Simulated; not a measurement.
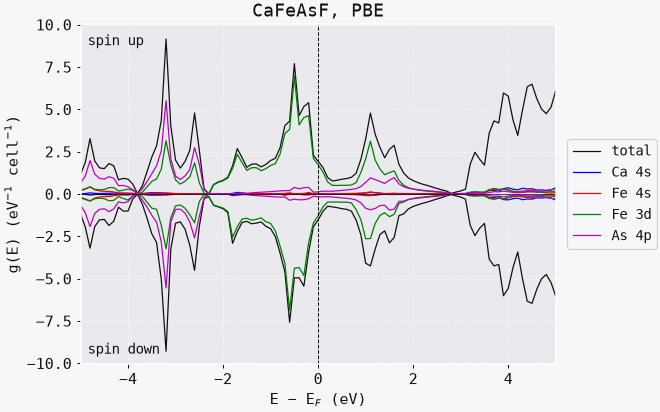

Density of states. Energies are counted from the Fermi level. The partial curves are projected on Löwdin-orthogonalised atomic shells; they sum to less than the total at higher energies, where shells without a projector contribute. Spin-down states are drawn negative.

Input of the run:

```
crystal:
  lattice:
    - [3.8884960525, 0.0, 0.0]
    - [0.0, 3.8884960525, 0.0]
    - [0.0, 0.0, 8.3549403283]
  atoms:
    - { symbol: Ca, position: [0.5, 0.0, 0.8414134314] }
    - { symbol: Ca, position: [0.0, 0.5, 0.1585865686] }
    - { symbol: Fe, position: [0.0, 0.0, 0.5], spin: -0.16 }
    - { symbol: Fe, position: [0.5, 0.5, 0.5], spin: -0.16 }
    - { symbol: As, position: [0.5, 0.0, 0.3475501518], spin: 0.01 }
    - { symbol: As, position: [0.0, 0.5, 0.6524498482], spin: 0.01 }
    - { symbol: F, position: [0.0, 0.0, 0.0] }
    - { symbol: F, position: [0.5, 0.5, 0.0] }
basis:
  ecutwfc: 420
kpoints:
  mp_grid: { grid: [10, 10, 4] }
  band_path:
    path:
      - [[0.0, 0.0, 0.0], [0.0, 0.5, 0.0], [0.5, 0.5, 0.0], [0.0, 0.0, 0.0], [0.0, 0.0, 0.5], [0.0, 0.5, 0.5], [0.5, 0.5, 0.5], [0.0, 0.0, 0.5]]
      - [[0.0, 0.5, 0.0], [0.0, 0.5, 0.5]]
      - [[0.5, 0.5, 0.0], [0.5, 0.5, 0.5]]
    npoints: 14
hamiltonian:
  xc: pbe
scf:
  occupations: { method: gaussian, width: 0.1 }
  n_extra_bands: 20
output:
  forces: true
  stress: true
  eigenvalues: true
  populations: true
  dos: { projected: true, de: 0.02, nscf_kmesh: { grid: [15, 15, 6] } }
  bader: true
  write_density: true
  write_potential: true
  elf: true
  volumetric_format: npy
magnetization:
  spin_polarized: true
checkpoint:
  read: start.run
  write: ck
  compress: false
  write_wavefunctions: false
  write_every: 100000
```

Launched with:
```bash
dft run input.yaml --threads 2 --pin off --max-ram 5120MiB --backend cpu --events-out ev --progress --plain --runs-dir out
```

Metal or insulator, and how many states lie at the Fermi level?

It is a metal. The density of states at the Fermi level isn't well fixed here: it changes fast, and within 0.3 eV it runs from 1.5 to 11 per eV and cell.

Where is the centre of the Fe 3d band?

Over the range shown, the centre of the Fe 3d weight lies 0.7 eV below the Fermi level, and about 70 % of the shell is filled.

Cost: the calculation behind this (8 atoms in its input, 3 SCF iterations) took 1.9 min of wall time on 2 threads of AMD EPYC 7B13 (Zen 3), with a peak memory of 1.3 GiB. The host was shared, so the time is rough. The program was a development build.
